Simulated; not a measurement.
Take the following structure.

```
C
1.0
     2.45885    0.00000    0.00000
     0.00000    4.25880    0.00000
     0.00000    0.00000    7.38264
C
8
Direct
  0.50000 0.66670 0.00000
  0.50000 0.33330 0.00000
  0.50000 0.16670 0.50000
  0.50000 0.83330 0.50000
  0.00000 0.66670 0.50000
  0.00000 0.33330 0.50000
  0.00000 0.16670 0.00000
  0.00000 0.83330 0.00000
```

> Summarise the structure in words.

The element is carbon. The structure has Fmmm (No. 69) symmetry and a face-centred orthorhombic lattice. The cell holds eight atoms. The C atoms are each bonded to three C in a trigonal planar arrangement at 1.42 Å. The contacts within bonding distance build C layers parallel to (001).

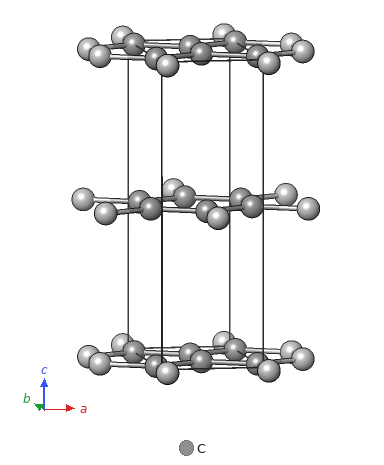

Ball-and-stick representation of a periodic structure, projected slightly off an axis. The conventional unit cell is drawn as a box. Bonds that leave the box are completed with the atoms at their other ends, in fainter colours.

It goes back to a structure based on an entry of the Crystallography Open Database. Earlier steps of the study may have refined or changed the cell and positions. It went into a calculation with the program.

A run of the PBEsol single point behind this (2 atoms in its input) needed 4.8 s of wall time on one thread of Intel Xeon Platinum 8488C (Sapphire Rapids), with a peak memory of 0.4 GiB. Command: `dft run input.yaml --threads 1 --pin off --max-ram 2560MiB --backend cpu --events-out ev --progress --plain --runs-dir out`. The host was shared with other jobs. The program was a development build.
